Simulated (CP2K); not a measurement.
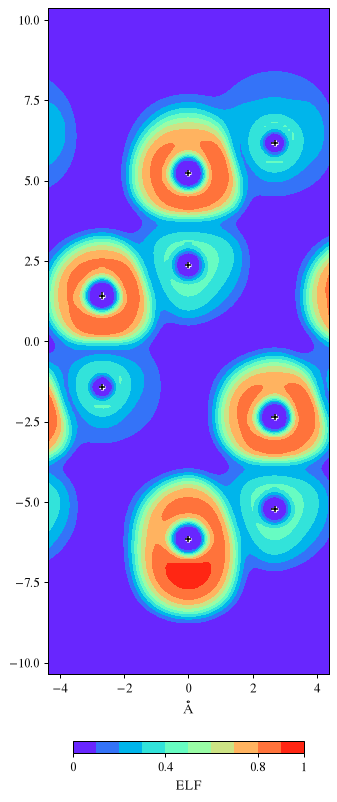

The electron localisation function on a plane through atoms (crosses mark nuclei in the plane).

Theory: Kohn-Sham DFT of a periodic cell, PBE, GTH-PBE with UZH-TZVP basis in CP2K 2026.2.

Candidates:
A. Se, a = 2.79 Å, b = 8.08 Å, c = 4.61 Å, α = 90.00°, β = 90.00°, γ = 90.00°. Space group Cmcm; a cell that goes back to a database of computed crystals (as listed there, or changed since), not necessarily the ambient phase; computed pressure about 2 GPa in this cell.
B. Al, a = 3.18 Å, b = 3.18 Å, c = 3.18 Å, α = 90.00°, β = 90.00°, γ = 90.00°. Space group Im-3m; a cell that goes back to a database of computed crystals (as listed there, or changed since), not necessarily the ambient phase; computed pressure about 4 GPa in this cell.
C. CdHgTe₂ (slab), a = 4.65 Å, b = 4.65 Å, c = 27.32 Å, α = 90.00°, β = 90.00°, γ = 120.00°. Not relaxed (largest force 0.8 eV/Å).

Which system is this?

Answer. Candidate C: CdHgTe₂ on the (110) plane of the calculation cell, a cut from vacuum to vacuum, which holds Te, Hg and Cd. Cd–Te (2.84 Å): the ELF is about 0.50 at the midpoint. Hg–Te (2.85 Å): the ELF is about 0.45 at the midpoint and 0.25 at its lowest between the atoms.

Timing: 3 timed runs behind this needed 24 to 90 s of wall time each, on 1 to 2 threads of Arm Neoverse V2 or Intel Xeon Platinum 8488C (Sapphire Rapids). Launch command of the longest: `OMP_NUM_THREADS=2 cp2k.psmp -i cdhgte2_workfunction.inp -o cdhgte2_workfunction.out`. The hosts were shared, so the times are rough.
